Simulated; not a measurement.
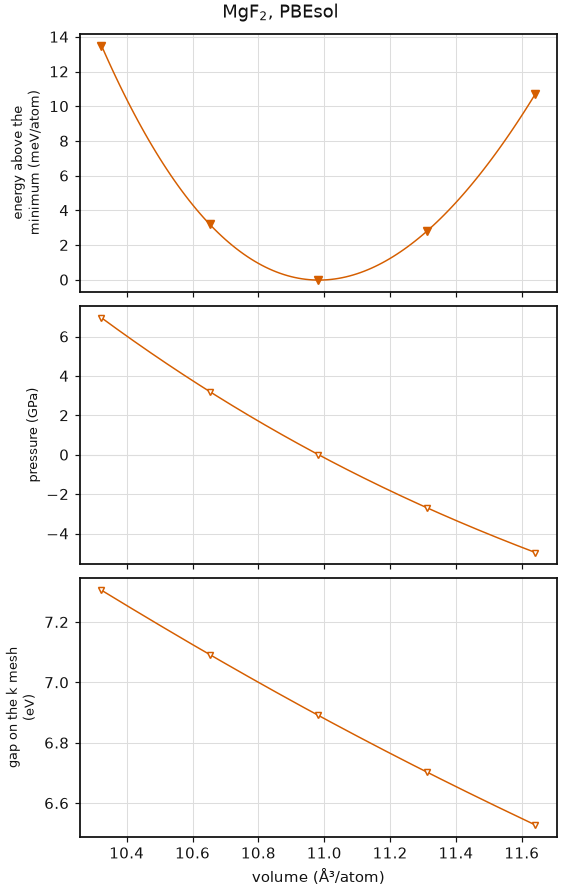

Energy above the minimum, pressure and gap on the k mesh against volume for MgF₂, space group P4_2/mnm (No. 136).

A third-order Birch–Murnaghan fit gives V0 = 10.98 Å³/atom, B0 = 97.3 GPa and B′ = 4.6. The energy above the minimum is 13.5 meV/atom at volume 10.323 Å³/atom and 10.7 meV/atom at 11.641 Å³/atom; the lowest computed point is at volume 10.982 Å³/atom (0.0 meV/atom). The pressure falls from 6.96 GPa at volume 10.323 Å³/atom to −4.96 GPa at 11.641 Å³/atom, and changes sign near 10.98 Å³/atom. The gap on the k mesh stays open and runs from 7.306 eV at volume 10.323 Å³/atom to 6.528 eV at 11.641 Å³/atom.

Method: third-order Birch-Murnaghan fit to density functional energies at scaled volumes of the given relaxed cell, shape and atoms relaxed at each volume (as far as symmetry leaves them free); energies count from the fitted minimum; plane waves with PAW datasets, Γ-centred k mesh. Level: PBEsol, no spin polarisation.

wave cutoff 420 eV; k mesh 6×6×8; occupations Gaussian; smearing width 0.02 eV.

Cell as given: a = 4.639 Å, b = 4.639 Å, c = 3.062 Å, α = 90.00°, β = 90.00°, γ = 90.00°; 6 atoms.

Wall-clock times with 6 atoms in the input, where recorded: PBEsol fixed-volume relaxation (4 runs), 5.6 to 7.8 s each; PBEsol cell relaxation, 10 s. They ran on 2 threads of Intel Xeon 6975P-C (Granite Rapids). Each time covers all that its run computed. The hosts were shared, so the times are rough. The program was a development build.
